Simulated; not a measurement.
MoSi2: geometry relaxation (part 1 of 2)

The run: geometry relaxation of MoSi2 (I4/mmm, 6 atoms in the cell). Method and program: DFT PBE, scalar-relativistic, plane waves, PAW, no spin polarisation.

The structure derives from an entry of the Crystallography Open Database. It belongs to a series of runs on one base structure; here: biaxial strain in the a-b plane, c and atoms relaxed: -4.5 %. Figures and captions count atoms from 1; the log counts them from 0 in places.

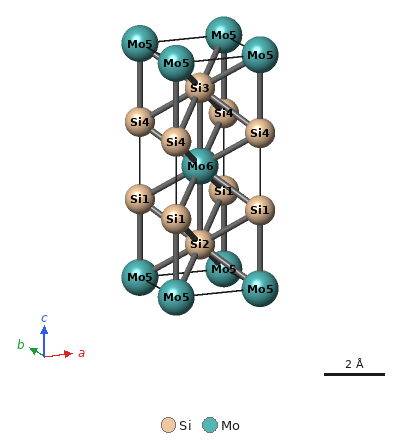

*The starting structure (ball-and-stick view of the cell of the calculation, seen slightly off an axis; atoms are numbered from 1 in the order of the input).*

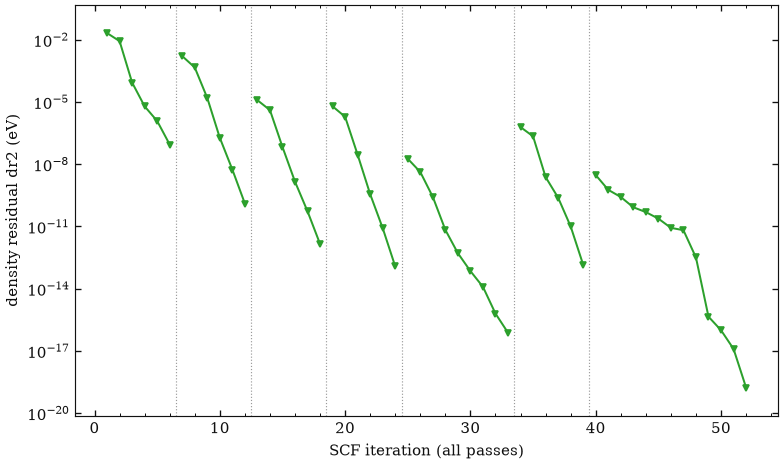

*Convergence of the self-consistent field: density residual dr2 against the SCF iteration. The dotted lines part the SCF passes of the relaxation: geometry steps, rejected trials and re-solves on a re-selected basis.*

The 7 passes take 6 to 13 iterations each, 52 in all.

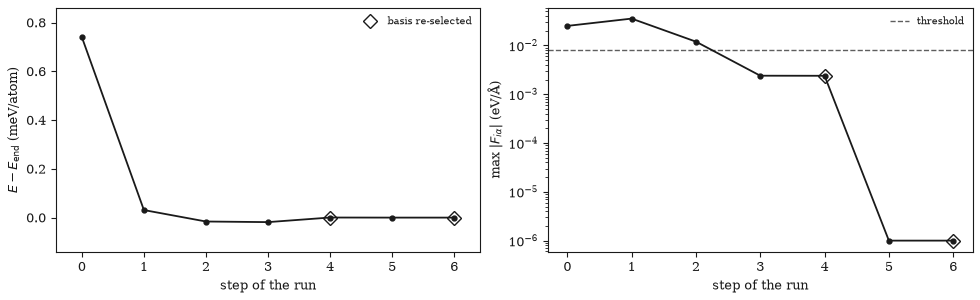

*Progress of the relaxation, step by step (the first geometry is step 0 here and step 1 in the log).*

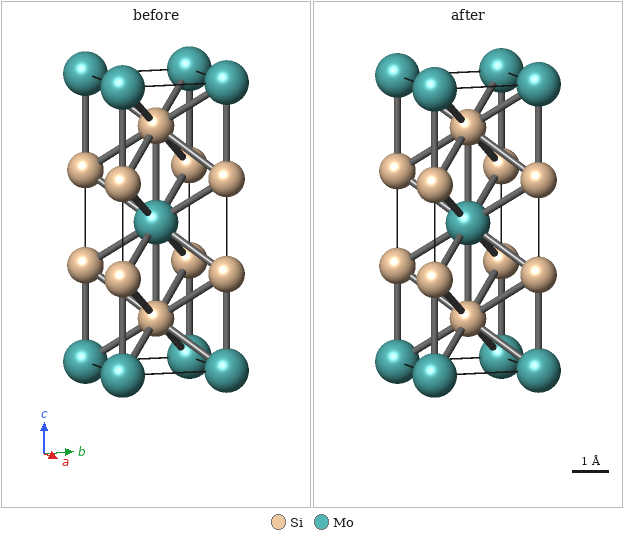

*Before (left) and after (right) the relaxation, at one scale (ball-and-stick view of the cell of the calculation, seen slightly off an axis).*

The energy falls by 0.7 meV per atom in 4 geometry steps. Largest force component: 0.025 eV/Å at the start, under 0.0001 eV/Å at the end. The pressure goes from 15.06 to 16.63 GPa. The basis was re-selected once at an unchanged geometry, which shifts the energy a little without any move. The atoms keep their places relative to the cell (all moves are under 0.005 Å). The drawn cell changes as follows: a = b stay at 3.072 Å, c 8.086 → 8.036 Å (−0.6 %); the volume changes by −0.6 %. Distances before and after: Si1–Mo5 2.705 → 2.685 Å, Si1–Si2 2.567 → 2.559 Å. The space group stays I4/mmm (No. 139). The energy change given includes the shifts at the re-selections in mid-walk, which come without any move. A last SCF at the same geometry on a re-selected plane-wave basis shifts the energy by next to nothing (0.0 meV per atom). (Atoms are counted from 1 in the order of the input.)

The input and output of the run follow.

### Input file
```yaml
crystal:
  lattice:
    - [3.0720892316, 0.0, 0.0]
    - [0.0, 3.0720892316, 0.0]
    - [0.0, 0.0, 8.0855915515]
  atoms:
    - { symbol: Si, position: [0.0, 0.0, 0.3345436844] }
    - { symbol: Si, position: [0.5, 0.5, 0.1654563156] }
    - { symbol: Si, position: [0.5, 0.5, 0.8345436844] }
    - { symbol: Si, position: [0.0, 0.0, 0.6654563156] }
    - { symbol: Mo, position: [0.0, 0.0, 0.0] }
    - { symbol: Mo, position: [0.5, 0.5, 0.5] }
basis:
  ecutwfc: 420
kpoints:
  mp_grid: { grid: [12, 12, 6] }
hamiltonian:
  xc: pbe
scf:
  occupations: { method: gaussian, width: 0.1 }
output:
  forces: true
  stress: true
  eigenvalues: true
relax:
  adjacent_minimum: "off"
  f_tol: 0.008
  max_steps: 40
  cell: { stress_tol: 0.015, fix: [a, b, gamma] }
```

Command:
```bash
dft run input.yaml --threads 1 --pin off --max-ram 2560MiB --backend cpu --events-out ev --progress --plain --runs-dir out
```

### Output
```
Engine: dft, aarch64-unknown-linux-gnu
Pseudopotentials: kind: paw
Pseudopotential: Si, paw, valence charge 4, recommended cutoff 420 eV (normal), Si.paw
Pseudopotential: Mo, paw, valence charge 14, recommended cutoff 420 eV (normal), Mo.paw
Functional definition: PBE
  parameter kappa = 0.804
  parameter beta = 0.06672455060314922
  exchange = pbe_x(kappa = kappa, mu = beta*pi^2/3)
  correlation = pbe_c(beta = beta)
Crystal: 6 atoms, lattice volume = 76.310 Å³
Basis set: ecut = 420 eV, 1507 PW (Γ), exchange–correlation on 48×48×120 points (8 copies of the dense FFT grid, shifted against one another)
Bands: 28, of which v1, the nominal top of the filled ones, is band 22 counted from 1 (21 counted from 0)
Symmetry: 32 space group operations
Space group: I4/mmm (ITA 139), of the structure as read, at distance tolerance 4.2e-5 Å
k-points: 112 of 864
Non-local potential: Si, projectors of the file, l = 0: 2, l = 1: 2, l = 2: 2
Non-local potential: Mo, projectors of the file, l = 0: 3, l = 1: 2, l = 2: 2, l = 3: 1
PAW form: soft (Blöchl's): semilocal exchange-correlation on the pseudo side does not see the compensation charge
PAW one-centre angular grid: Si, 110 points (default); XC on 64 Gauss nodes
PAW one-centre angular grid: Mo, 590 points (default); XC on 64 Gauss nodes
Initial density: superposition of atomic densities (neutral atoms: chi_scale 0, normalization atom), corrected by the library's trained network
Initial wavefunctions: pseudopotential atomic-orbital guess
Functional: x = pbe(κ = 0.804, μ = 0.2195149727645171), c = pbe(β = 0.06672455060314922)
SCF iter   1: F=—  HF=-12457.717318 eV  |F-HF|=—  |Δ(HF+E_count)|=         —  Δρ=4.79e-3  dr2=2.11e-2  ethr=1.77e-3  ⟨swp⟩=6.3  Hψ=14492  notcnv=0
preconditioner: auto → Kerker (q_TF=auto, 2.489 Å⁻¹)  [metal: Δε(μ)=0.042 eV  Ē_g=7.495 eV  σ=0.100 eV  W_gap=0.22  n_scr=18 (ndim 8)  ℏωp=22.5 eV  f_vac=0.000  D(μ)=0.90/eV (n_scr^D=2)]
SCF iter   2: F=—  HF=-12457.714303 eV  |F-HF|=—  |Δ(HF+E_count)|=   3.02e-3  Δρ=2.76e-3  dr2=8.59e-3  ethr=4.79e-5  ⟨swp⟩=1.2  Hψ=4063  notcnv=0
SCF iter   3: F=—  HF=-12457.712104 eV  |F-HF|=—  |Δ(HF+E_count)|=   2.20e-3  Δρ=3.66e-4  dr2=8.66e-5  ethr=1.95e-5  ⟨swp⟩=2.0  Hψ=4284  notcnv=0
SCF iter   4: F=—  HF=-12457.712104 eV  |F-HF|=—  |Δ(HF+E_count)|=   6.24e-7  Δρ=1.02e-4  dr2=6.17e-6  ethr=1.97e-7  ⟨swp⟩=2.2  Hψ=4744  notcnv=0
SCF iter   5: F=—  HF=-12457.712104 eV  |F-HF|=—  |Δ(HF+E_count)|=   1.46e-7  Δρ=3.85e-5  dr2=1.21e-6  ethr=1.40e-8  ⟨swp⟩=1.1  Hψ=3086  notcnv=0
SCF iter   6: F=-12457.712104 eV  HF=-12457.712104 eV  |F-HF|=5.71e-8  |Δ(HF+E_count)|=   2.79e-7  Δρ=8.82e-6  dr2=8.87e-8  ethr=2.27e-10  ⟨swp⟩=6.4  Hψ=14241  notcnv=0
SCF 1 converged in 6 iterations: F = -12457.712104 eV  dr2 = 8.87e-8
  greatest PAW one-centre occupation: 0.998 electrons in one spin orbital (limit 2), on the Mo atom at site 5 (counted from 0), in its partial waves of l = 0
relax step   1: F+E_penalty+E_count = -12457.71210398 eV  Δ(F+E_penalty+E_count) = +0.000e0 eV  max|allowed force component| = 2.520e-2 eV/Å  Δτ_max = 0.0000 Å  P = +15.062 GPa  Ω = 76.310 Å³  fix = [a, b, gamma]  reactions: a +24.033, b +24.033 GPa  (6 SCF iters, dr2 threshold 1.00e-7 eV, accepted)
Crystal: 6 atoms, lattice volume = 75.740 Å³
Basis set: ecut = 420 eV, 1491 PW (Γ), exchange–correlation on 48×48×120 points (8 copies of the dense FFT grid, shifted against one another)
Initial density: handed on by an earlier stage of this run
Initial wavefunctions: those handed on with the density
iter 1 solved again at ethr=3.50e-6 eV; its pass at ethr=3.10e-3 eV (dr2=1.54e-3 eV) is discarded
SCF iter   1: F=—  HF=-12457.716780 eV  |F-HF|=—  |Δ(HF+E_count)|=         —  Δρ=1.07e-3  dr2=1.63e-3  ethr=3.50e-6  ⟨swp⟩=2.2  Hψ=15719  notcnv=0
preconditioner: auto → Kerker (q_TF=auto, 2.492 Å⁻¹)  [metal: Δε(μ)=0.018 eV  Ē_g=7.551 eV  σ=0.100 eV  W_gap=0.10  n_scr=18 (ndim 8)  ℏωp=22.6 eV  f_vac=0.000  D(μ)=0.77/eV (n_scr^D=2)]
SCF iter   2: F=—  HF=-12457.716492 eV  |F-HF|=—  |Δ(HF+E_count)|=   2.88e-4  Δρ=5.78e-4  dr2=4.61e-4  ethr=3.50e-6  ⟨swp⟩=1.1  Hψ=3146  notcnv=0
SCF iter   3: F=—  HF=-12457.716365 eV  |F-HF|=—  |Δ(HF+E_count)|=   1.27e-4  Δρ=9.95e-5  dr2=1.56e-5  ethr=1.05e-6  ⟨swp⟩=2.5  Hψ=4436  notcnv=0
iter 4 did not close the SCF: its close was put off for the readings that it lacked (scf_convergence_deferred on its scf_iter line)
SCF iter   4: F=-12457.716361 eV  HF=-12457.716361 eV  |F-HF|=6.49e-8  |Δ(HF+E_count)|=   4.36e-6  Δρ=1.95e-5  dr2=1.87e-7  ethr=3.55e-8  ⟨swp⟩=2.1  Hψ=4375  notcnv=0
iter 5 did not close the SCF: its close was put off for the readings that it lacked (scf_convergence_deferred on its scf_iter line)
SCF iter   5: F=-12457.716361 eV  HF=-12457.716361 eV  |F-HF|=5.66e-10  |Δ(HF+E_count)|=   2.04e-8  Δρ=3.57e-6  dr2=5.51e-9  ethr=4.24e-10  ⟨swp⟩=2.3  Hψ=4857  notcnv=0
SCF iter   6: F=-12457.716361 eV  HF=-12457.716361 eV  |F-HF|=6.55e-11  |Δ(HF+E_count)|=  6.37e-11  Δρ=4.28e-7  dr2=1.27e-10  ethr=1.25e-11  ⟨swp⟩=1.0  Hψ=8753  notcnv=0
the search or the solves at the SCF's close seem to have found levels that the self-consistency loop had missed (the run counts 2). By its estimate they hold under 1e-12 electrons; where the run keeps them, the occupations were computed again with them
SCF 2 converged in 6 iterations: F = -12457.716361 eV  dr2 = 1.27e-10
relax step   2: F+E_penalty+E_count = -12457.71636100 eV  Δ(F+E_penalty+E_count) = -4.257e-3 eV  max|allowed force component| = 3.557e-2 eV/Å  Δτ_max = 0.0013 Å  P = +17.022 GPa  Ω = 75.740 Å³  energy of the carried Pulay correction = +1.479e-4 eV  fix = [a, b, gamma]  reactions: a +25.184, b +25.184 GPa  (6 SCF iters, dr2 threshold 6.00e-7 eV, accepted)
Crystal: 6 atoms, lattice volume = 75.842 Å³
iter 1 solved again at ethr=1.80e-8 eV; its pass at ethr=3.10e-3 eV (dr2=7.92e-6 eV) is discarded
SCF iter   1: F=—  HF=-12457.716640 eV  |F-HF|=—  |Δ(HF+E_count)|=         —  Δρ=1.57e-4  dr2=1.22e-5  ethr=1.80e-8  ⟨swp⟩=3.1  Hψ=16283  notcnv=0
preconditioner: auto → Kerker (q_TF=auto, 2.492 Å⁻¹)  [metal: Δε(μ)=0.018 eV  Ē_g=7.538 eV  σ=0.100 eV  W_gap=0.10  n_scr=18 (ndim 8)  ℏωp=22.6 eV  f_vac=0.000  D(μ)=0.77/eV (n_scr^D=2)]
SCF iter   2: F=—  HF=-12457.716644 eV  |F-HF|=—  |Δ(HF+E_count)|=   4.45e-6  Δρ=8.81e-5  dr2=4.07e-6  ethr=1.80e-8  ⟨swp⟩=1.0  Hψ=3174  notcnv=0
iter 3 did not close the SCF: its close was put off for the readings that it lacked (scf_convergence_deferred on its scf_iter line)
SCF iter   3: F=-12457.716643 eV  HF=-12457.716643 eV  |F-HF|=2.43e-8  |Δ(HF+E_count)|=   1.30e-6  Δρ=1.07e-5  dr2=6.79e-8  ethr=9.24e-9  ⟨swp⟩=2.3  Hψ=5435  notcnv=0
iter 4 did not close the SCF: its close was put off for the readings that it lacked (scf_convergence_deferred on its scf_iter line)
SCF iter   4: F=-12457.716643 eV  HF=-12457.716643 eV  |F-HF|=5.31e-10  |Δ(HF+E_count)|=   1.70e-8  Δρ=1.57e-6  dr2=1.44e-9  ethr=1.54e-10  ⟨swp⟩=2.7  Hψ=5370  notcnv=0
iter 5 did not close the SCF: its close was put off for the readings that it lacked (scf_convergence_deferred on its scf_iter line)
SCF iter   5: F=-12457.716643 eV  HF=-12457.716643 eV  |F-HF|=7.28e-12  |Δ(HF+E_count)|=  2.02e-10  Δρ=3.34e-7  dr2=5.36e-11  ethr=3.27e-12  ⟨swp⟩=2.5  Hψ=4913  notcnv=0
SCF iter   6: F=-12457.716643 eV  HF=-12457.716643 eV  |F-HF|=0.00e0  |Δ(HF+E_count)|=    0.00e0  Δρ=4.91e-8  dr2=1.42e-12  ethr=1.00e-12  ⟨swp⟩=1.0  Hψ=6738  notcnv=0
SCF 3 converged in 6 iterations: F = -12457.716643 eV  dr2 = 1.42e-12
relax step   3: F+E_penalty+E_count = -12457.71664283 eV  Δ(F+E_penalty+E_count) = -2.818e-4 eV  max|allowed force component| = 1.198e-2 eV/Å  Δτ_max = 0.0009 Å  P = +16.635 GPa  Ω = 75.842 Å³  energy of the carried Pulay correction = +1.215e-4 eV  fix = [a, b, gamma]  reactions: a +24.952, b +24.952 GPa  (6 SCF iters, dr2 threshold 6.00e-7 eV, accepted)
Crystal: 6 atoms, lattice volume = 75.841 Å³
iter 1 solved again at ethr=1.40e-8 eV; its pass at ethr=3.10e-3 eV (dr2=6.14e-6 eV) is discarded
SCF iter   1: F=—  HF=-12457.716651 eV  |F-HF|=—  |Δ(HF+E_count)|=         —  Δρ=5.59e-5  dr2=6.17e-6  ethr=1.40e-8  ⟨swp⟩=2.0  Hψ=13403  notcnv=0
SCF iter   2: F=—  HF=-12457.716658 eV  |F-HF|=—  |Δ(HF+E_count)|=   6.76e-6  Δρ=3.03e-5  dr2=1.93e-6  ethr=1.40e-8  ⟨swp⟩=1.1  Hψ=3148  notcnv=0
SCF iter   3: F=—  HF=-12457.716658 eV  |F-HF|=—  |Δ(HF+E_count)|=   4.72e-7  Δρ=4.25e-6  dr2=2.85e-8  ethr=4.38e-9  ⟨swp⟩=2.1  Hψ=4316  notcnv=0
iter 4 did not close the SCF: its close was put off for the readings that it lacked (scf_convergence_deferred on its scf_iter line)
SCF iter   4: F=-12457.716658 eV  HF=-12457.716658 eV  |F-HF|=6.55e-11  |Δ(HF+E_count)|=   8.07e-9  Δρ=8.22e-7  dr2=3.57e-10  ethr=6.48e-11  ⟨swp⟩=2.1  Hψ=4604  notcnv=0
iter 5 did not close the SCF: its close was put off for the readings that it lacked (scf_convergence_deferred on its scf_iter line)
SCF iter   5: F=-12457.716658 eV  HF=-12457.716658 eV  |F-HF|=3.64e-12  |Δ(HF+E_count)|=  5.46e-12  Δρ=1.25e-7  dr2=8.26e-12  ethr=1.00e-12  ⟨swp⟩=2.6  Hψ=5340  notcnv=0
SCF iter   6: F=-12457.716658 eV  HF=-12457.716658 eV  |F-HF|=0.00e0  |Δ(HF+E_count)|=  1.82e-12  Δρ=1.52e-8  dr2=1.18e-13  ethr=1.00e-12  ⟨swp⟩=1.0  Hψ=6720  notcnv=0
SCF 4 converged in 6 iterations: F = -12457.716658 eV  dr2 = 1.18e-13
relax step   4: F+E_penalty+E_count = -12457.71665762 eV  Δ(F+E_penalty+E_count) = -1.479e-5 eV  max|allowed force component| = 2.402e-3 eV/Å  Δτ_max = 0.0005 Å  P = +16.624 GPa  Ω = 75.841 Å³  energy of the carried Pulay correction = +1.217e-4 eV  fix = [a, b, gamma]  reactions: a +24.943, b +24.943 GPa  (6 SCF iters, dr2 threshold 8.97e-9 eV, accepted)
Basis set: ecut = 420 eV, 1491 PW (Γ), exchange–correlation on 48×48×108 points (8 copies of the dense FFT grid, shifted against one another)
Initial wavefunctions: pseudopotential atomic-orbital guess (no wavefunctions were taken with the density)
iter 1 solved again at ethr=1.44e-7 eV; its pass at ethr=3.10e-3 eV (dr2=6.33e-5 eV) is discarded
```

The PBE cell relaxation behind this (6 atoms in its input) took 96 s of wall time on one thread of Arm Neoverse V2, with a peak memory of 0.48 GiB. The host was shared, so the time is rough. The program was a development build.
